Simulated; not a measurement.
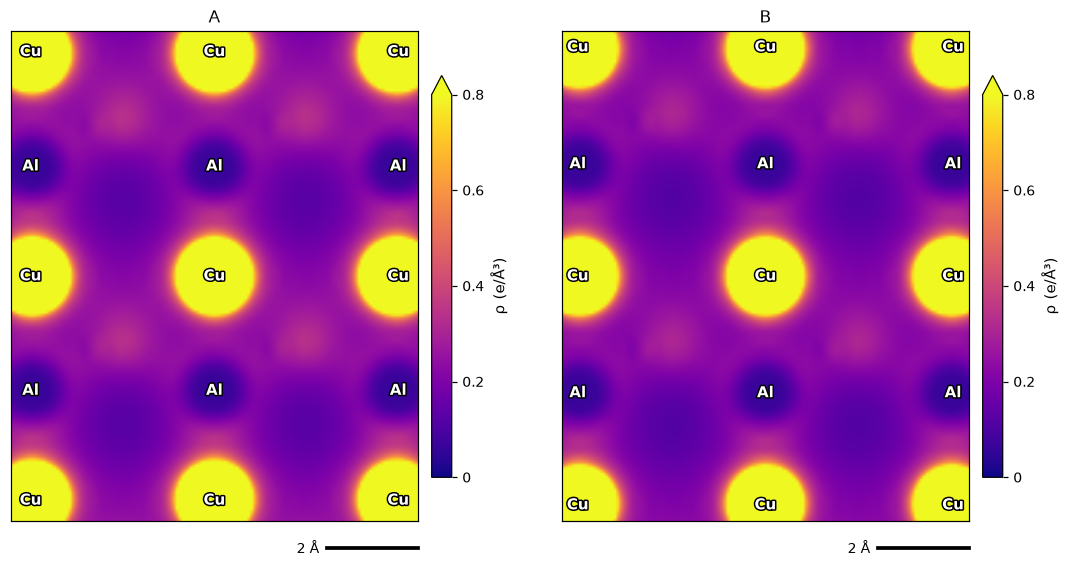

Al3Cu2. The valence electron density of two cells that differ in size, on the (100) plane of each (indices in the axes of the calculation cell), at one length scale and on one colour scale: B has 14.5 Å³ an atom and A 13.6.

Space group P-3m1; a cell that goes back to a database of computed crystals (as listed there, or changed since), not necessarily the ambient phase.

These are results of an electronic-structure code, Kohn-Sham DFT of a periodic cell, PBEsol, built-in PAW, not measurements.

The density is the valence pseudo-density of a PAW calculation; it isn't the true density close to the nuclei.

The larger cell:

```
Cu Al
1.0
     4.09195    0.00000    0.00000
    -2.04598    3.54373    0.00000
     0.00000    0.00000    4.99278
Cu Al
2 3
Direct
  0.66667 0.33333 0.16049
  0.33333 0.66667 0.83951
  0.66667 0.33333 0.65007
  0.33333 0.66667 0.34993
  0.00000 0.00000 0.00000
```

The smaller cell: a = 4.008 Å, b = 4.008 Å, c = 4.891 Å, α = 90.00°, β = 90.00°, γ = 120.00°.

> What does the compression do to the bonding and the properties?

From the larger cell to the smaller, the shortest Al–Cu contact goes from 2.44 to 2.39 Å, and the density at its midpoint from 0.33 to 0.36 e/Å³; the pressure goes from 0.2 to 8 GPa.

Time and hardware: of two timed runs behind this (PBEsol single point; inputs of 5 atoms), the shorter took 7.8 s of wall time and the longer 8.1 s, on one thread of Intel Xeon at 2.3 GHz. Launch command: `dft run input.yaml --threads 1 --pin off --max-ram 3584MiB --backend cpu --events-out ev --progress --plain --runs-dir out`. The hosts were shared, and the program was a development build.
